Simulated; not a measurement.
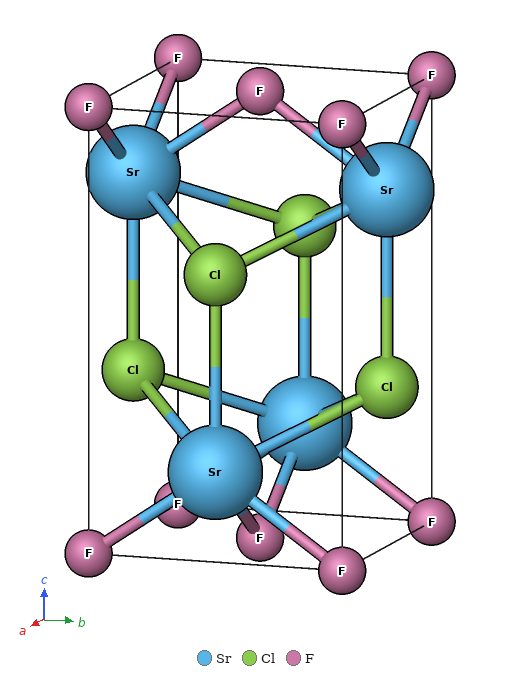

Shown here is a ball-and-stick view of the crystal, taken slightly off an axis. The parallelepiped is the conventional unit cell.

Cell constants: a = 4.085 Å, b = 4.085 Å, c = 6.913 Å, α = 90.00°, β = 90.00°, γ = 90.00°.

What is the formula unit?

Answer. SrClF. The cell holds 2 Sr, 2 Cl, 2 F, counting shared atoms by their share.

Space group?

Answer. P4/nmm (No. 129), with Sr on 2c, Cl on 2c and F on 2a.

Which prototype does it follow?

Answer. PbFCl type.

Its origin is a structure listed in the Materials Project. Earlier steps of the study may have refined or changed the cell and positions. The program was used for an electronic-structure calculation on it.

A run of the PBEsol single point behind this (24 atoms in its input) took 3 s of wall time on 8 threads of Arm Neoverse V1, with a peak memory of 1.3 GiB. The host was shared, and the program was a development build.
